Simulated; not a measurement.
A periodic structure is given below.

```
CELL_PARAMETERS angstrom
3.90479 0.00000 0.00000
0.00000 3.90479 0.00000
0.00000 0.00000 3.90479
ATOMIC_POSITIONS crystal
Ti 0.00000 0.00000 0.00000
Al 0.50000 0.50000 0.00000
Al 0.50000 0.00000 0.50000
Al 0.00000 0.50000 0.50000
```

### Before looking at a picture, describe the arrangement of atoms.

The formula is TiAl$_{3}$. It belongs to space group Pm-3m (No. 221) and has a primitive cubic lattice. Prototype: Cu₃Au (L1₂) type. In the cell are 1 Ti, 3 Al, which makes 1 formula unit. Ti is coordinated by twelve Al in a cuboctahedral arrangement at 2.76 Å. Each Al atom is coordinated by eight Al and four Ti in a cuboctahedral arrangement (2.76 Å to Al, 2.76 Å to Ti). The bonds build a three-dimensional framework.

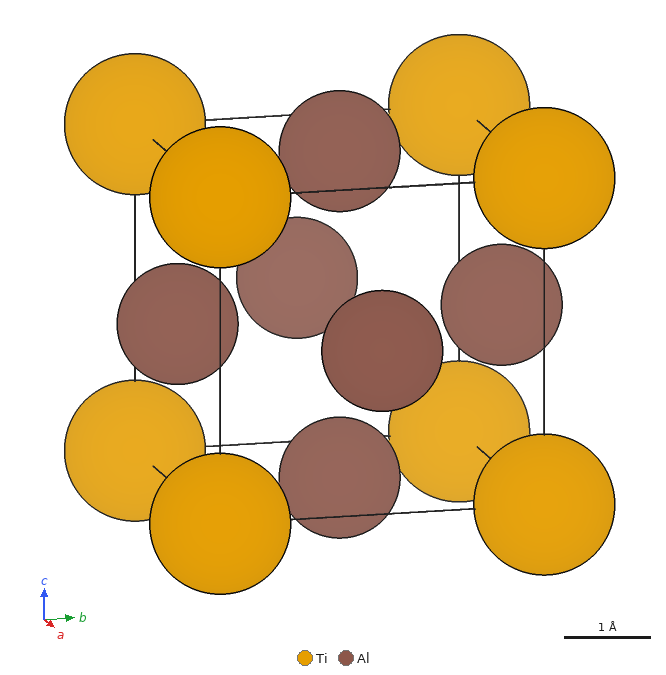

Crystal structure, spheres-only style, seen slightly off an axis. The frame is the conventional unit cell; atoms at its boundary are shown with their periodic copies.

Starting structure: a structure listed in the Materials Project. It was relaxed with the program, DFT PBE, scalar-relativistic, plane waves, PAW under a constraint or pressure on the cell, so some stress remains.

At this level of theory the cell isn't at rest (compressed, at 7 GPa), so its distances can differ from those at equilibrium, the more so the softer the solid.

The PBE cell relaxation behind this (4 atoms in its input) took 26 s of wall time on one thread of Intel Xeon Platinum 8175M (Skylake/Cascade Lake), with a peak memory of 0.43 GiB. Command: `dft run input.yaml --threads 1 --pin off --max-ram 3072MiB --backend cpu --events-out ev --progress --plain --runs-dir out`. The host was shared with other jobs. The program was a development build.
